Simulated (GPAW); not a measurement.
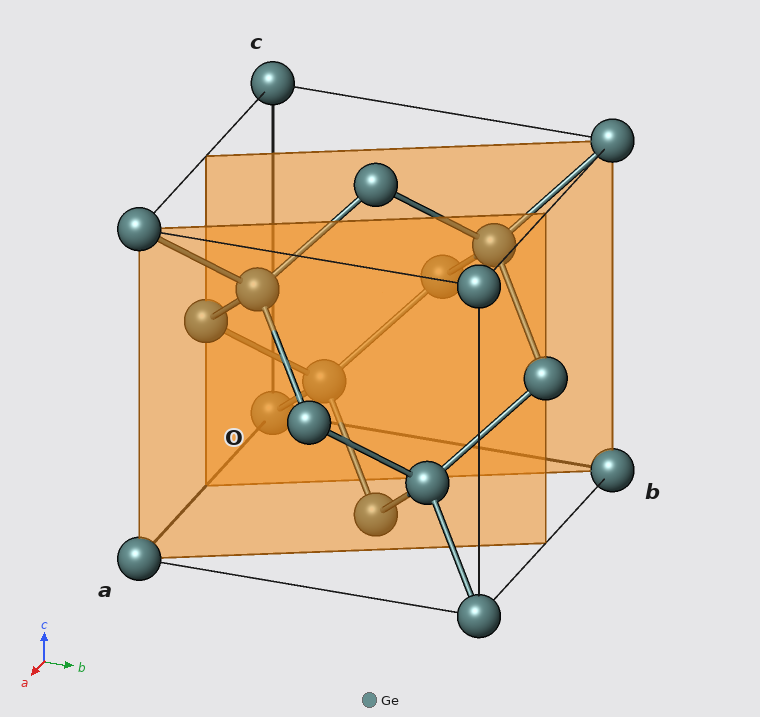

For Ge, an entry of the Crystallography Open Database, as set up for an electronic-structure calculation: every member of one family of equally spaced planes, hx + ky + lz = a whole number, that cuts the unit cell is shaded (one member passes through the origin O, touching the cell only at an edge or corner). The drawing is computed from the coordinates (standard cell, symmetry found to 0.002 Å).

a = 5.658 Å, b = 5.658 Å, c = 5.658 Å, α = 90.00°, β = 90.00°, γ = 90.00°.

Which (hkl) family is drawn?

(2 1 0); the opposite sign names the same planes. The member next to the origin meets the axes a at 1/2, b at 1, c never.

What is the spacing?

d = 2.530 Å.

Which atoms of the cell lie in these planes (within 0.03 Å)?

2 of the 8 Ge.

Run time: a run of the PBE single point behind this (2 atoms in its input) needed 4.8 s on one thread of AMD EPYC 9R45 (Zen 5). The host was shared, so the time is rough.
